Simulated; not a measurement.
## Electronic structure of Al$_{9}$Ga$_{9}$N$_{18}$O (cell charge −2, with a compensating background) (cell with a defect) in real space

```xyz
37
Lattice="4.7583 -2.7472 -5.1428 -4.7583 -2.7472 -5.1428 0.0000 5.4944 -5.1428" Properties=species:S:1:pos:R:3 pbc="T T T"
Al    4.2474    2.5285  -10.4684
Al    3.1359    0.0090   -5.0957
Al   -1.4556    2.6879  -10.2663
Al   -3.1878    0.0047  -10.2431
Al    1.5693   -2.7131  -10.2359
Al    1.6725    2.6440  -10.3076
Al   -0.0342   -0.0176  -10.2485
Al   -0.0407    0.0007   -5.0614
Al    3.1467    0.1834  -10.2877
Ga    0.0119    3.6110   -7.7606
Ga    3.1084   -1.8025   -7.7674
Ga   -1.5926    0.9311  -12.8350
Ga    1.5405    0.8942   -7.6335
Ga   -3.2233   -1.8354   -7.6859
Ga    1.6969    0.9520  -12.6867
Ga    0.0220   -1.8173  -12.8113
Ga   -0.0700   -1.8114   -7.7114
Ga   -1.5913    0.8748   -7.7001
N     0.0669   -1.8755   -4.5700
N    -1.6140    1.0329   -4.5736
N     2.9988   -1.7266   -4.4507
N     1.4559    0.8572   -9.5650
N     1.5626    0.9405   -4.5469
N    -2.7020   -1.6917   -4.3159
N     0.0699    3.6496   -4.4531
N    -0.0527   -1.8021   -9.6912
N    -1.5958    0.8851   -9.6990
N    -0.0653   -0.0361   -2.0649
N     3.1727    0.0093   -7.0027
N    -1.6350   -2.7409   -6.9890
N     1.5900    2.7425   -6.9950
N    -3.1639   -0.0107   -6.9939
N     1.5009   -2.6770   -7.0732
N     0.0325    0.0360  -12.1621
N    -0.0394   -0.0241   -6.9576
N    -1.5207    2.6563   -7.0372
O     0.7047   -4.4132  -10.0647
```

Theory: DFT PBE, scalar-relativistic, plane waves, PAW.

In a PAW calculation such maps are meaningful between the atoms, not at the nuclei.

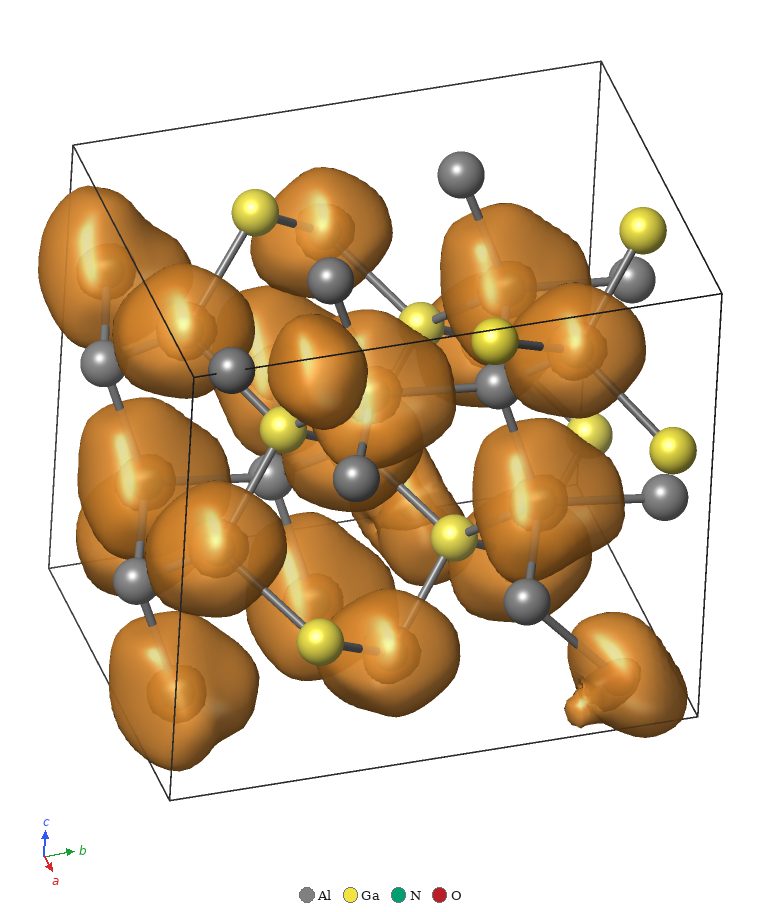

Figure 1. Isosurface of the ELF at 0.65 (orange), seen at an oblique angle. Core shells and regions of very low density are left out. Sticks mark near contacts.

**Describe the localisation domains.**

The surface consists of 18 regions on N in which the atom's valence shell and bonds are merged, one region on O in which the atom's valence shell and bonds are merged and one pocket between the atoms, centred on no nucleus (multi-centre or interstitial), counted in one cell of 37 atoms. Any copies at cell faces, edges or corners count once. Profiles from the grid: N–O (1.48 Å): the ELF peaks at about 0.75 between the atoms. Al–O (1.82 Å): the ELF peaks at about 0.85 in the valence shell of O, 0.6 Å from its nucleus, and is about 0.80 at the midpoint.

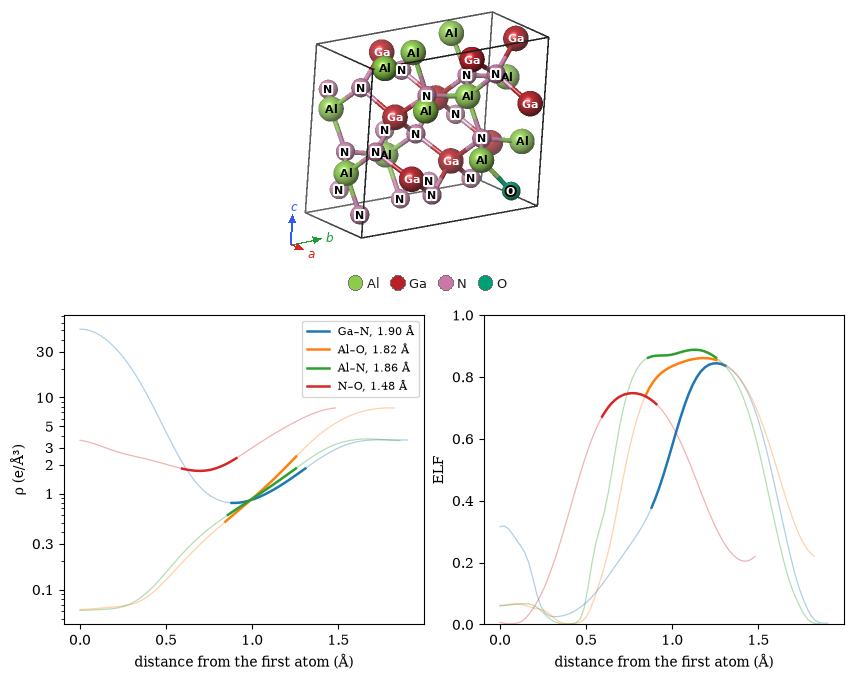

Figure 2. Valence electron density and ELF along straight lines between neighbouring atoms. Thin, pale parts lie inside the atomic spheres. The structure is drawn too.

**Compare the contacts.**

Ga–N (1.90 Å): ρ at the midpoint is about 0.82 e/Å³; the ELF peaks at about 0.85 in the valence shell of N, 0.6 Å from its nucleus, and is about 0.50 at the midpoint.
Al–O (1.82 Å): the density is about 0.65 e/Å³ at the midpoint; the ELF peaks at about 0.85 in the valence shell of O, 0.6 Å from its nucleus, and is about 0.80 at the midpoint.
Al–N (1.86 Å): ρ at the midpoint is about 0.73 e/Å³; the ELF peaks at about 0.90 between the atoms (a shared but strongly polarised pair).
N–O (1.48 Å): the density is about 1.7 e/Å³ at the midpoint; the ELF peaks at about 0.75 between the atoms.

**Does the calculation make it a metal, or give it a gap?**

It is gapped, with a Kohn–Sham gap of 0.52 eV on the k-point mesh, an upper bound to the gap of this method.

Run time: the PBE relaxation behind this (37 atoms in its input) took 3.1 min on 4 threads of Arm Neoverse V2, with a peak memory of 1.4 GiB. The command was `dft run input.yaml --threads 4 --pin off --max-ram 10240MiB --backend cpu --events-out ev --progress --plain --runs-dir out`. The host was shared, and the program was a development build.
